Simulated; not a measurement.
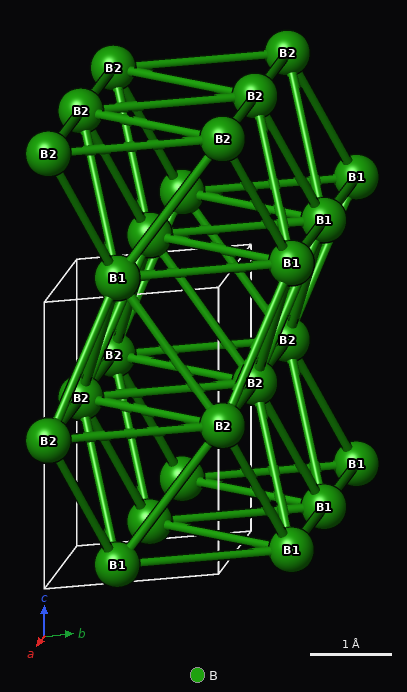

This is a symmetric starting cell of B (made from another compound by putting B in place of Sc). Style: ball-and-stick. Shown: the cell of the calculation, repeated 3 × 2 × 2 with one cell outlined, slightly off an axis.

Computed with an electronic-structure code, DFT PBE, scalar-relativistic, plane waves, PAW. (plane-wave cutoff 420 eV; k-point mesh 21 × 21 × 12; occupations gaussian; smearing width 0.1 eV; no spin polarisation)

Now this is done to it. The cell is strained by −0.6 % along c and +0.9 % across it (volume +1.3 %), the atoms keeping their fractional coordinates. No relaxation follows. The starting cell wasn't computed here and needn't be at equilibrium, so pressure and forces aren't due to the change alone.

**What does the calculation give for the changed structure?**

The pressure is −40.9 GPa (not all of it need come from the change, since the unchanged cell can be under pressure at this level too). The principal stresses (compression positive) are −43.3 GPa along c and −39.7 GPa across it. All forces vanish by symmetry. Among the bonded contacts that change: B–B 2.304 → 2.326 Å. The space group stays P6_3/mmc (No. 194).

Run time: the PBE single point behind this (2 atoms in its input) took 19 s of wall time on one thread (processor not recorded). Command: `dft run input.yaml --threads 1 --pin off --max-ram 1331MiB --backend cpu --events-out ev --progress --plain --runs-dir out`. The program was a development build.
